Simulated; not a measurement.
BN

Input

```
crystal:
  lattice:
    - [0.0, 1.753275, 1.8075]
    - [1.753275, 0.0, 1.8075]
    - [1.753275, 1.753275, 0.0]
  atoms:
    - { symbol: B, position: [0.0, 0.0, 0.0] }
    - { symbol: "N", position: [0.75, 0.75, 0.75] }
kpoints:
  mp_grid: { grid: [13, 13, 13] }
scf:
  occupations: { method: fermi_dirac, width: 0.03 }
hamiltonian:
  xc: pbesol
  pseudopotentials: { kind: paw }
output:
  forces: true
  stress: true
  eigenvalues: true
  efg: { contact_densities: true }
  write_density: true
  write_potential: true
  elf: true
  volumetric_format: npy
```

Command:

```sh
dft run input.yaml --threads 1 --pin off --max-ram 3072MiB --backend cpu --events-out ev --progress --plain --runs-dir out
```

Below, planes, directions and counts refer to the conventional cell (a = 2.48 Å, b = 2.48 Å, c = 3.62 Å, α = 90.00°, β = 90.00°, γ = 90.00°).

Space group I-4m2; changed on purpose from its base cell (equal xx and yy strain of -3 %, PAW files); computed pressure about 23 GPa in this cell.

Computed with DFT, PBEsol, PAW with the program's default frozen-core files, scalar-relativistic.

What will maps of the valence pseudo-density and electron localisation function show?

Answer. B–N (1.53 Å): the density is about 1.5 e/Å³ at the midpoint; the ELF peaks at about 0.95 between the atoms: a polar covalent bond.

Metal or insulator at this level of theory?

Answer. It is gapped, with a Kohn–Sham gap of 4.1 eV at the computed k-points (the band edges may lie off the mesh, which would make the gap smaller).

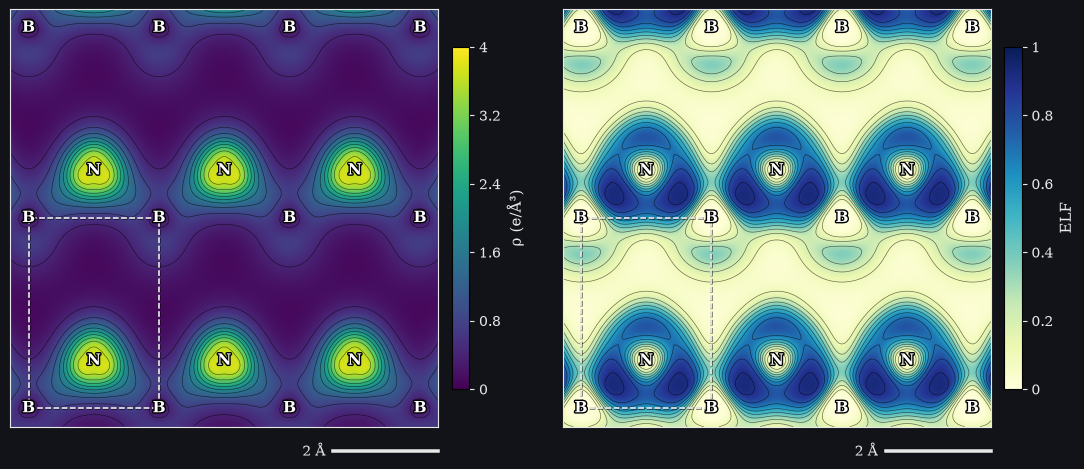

Computed valence pseudo-density and electron localisation function on the (100) plane of the conventional cell, in this order. 

The density is the valence pseudo-density of a PAW calculation; it isn't the true density close to the nuclei.

Timing: the run behind this (2 atoms in its input) needed 2.4 s (wall time) on one thread of Intel Xeon 6975P-C (Granite Rapids), with a peak memory of 0.38 GiB. The host was shared, so the time is rough. The program was a development build.
